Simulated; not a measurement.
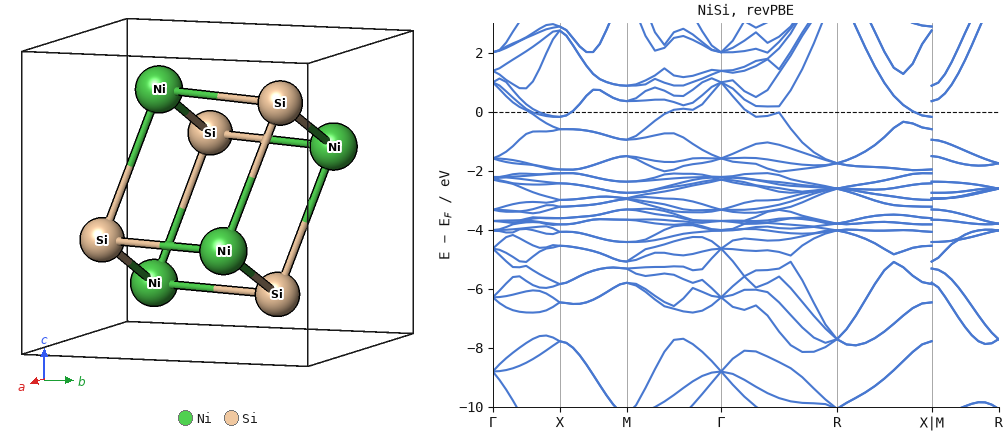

Band structure, beside the structure. Energies are counted from the Fermi level.

Structure: NiSi, space group P2_13 (No. 198), 8 atoms in the cell; cubic a = 4.504 Å.

Level of theory: revPBE, built-in PAW, collinear spin, ferromagnetic start that ends with little or no moment, no spin-orbit coupling, 6×6×6 k mesh, 420 eV cutoff, Fermi-Dirac smearing of 0.05 eV.

Does this material conduct, going by its bands?

A metal: bands cross the Fermi level along this path.

The PAW data sets were made with another functional. The cell is at 4 GPa in this functional. The cell is a database's computed one. Bands are joined in order of energy, so crossings between the computed points show as kinks or gaps.

Time and hardware: the revPBE band structure behind this (8 atoms in its input) needed 31 s of wall time on 4 threads of Arm Neoverse V2, with a peak memory of 0.66 GiB. The host was shared, so the time is rough. The program was a development build.
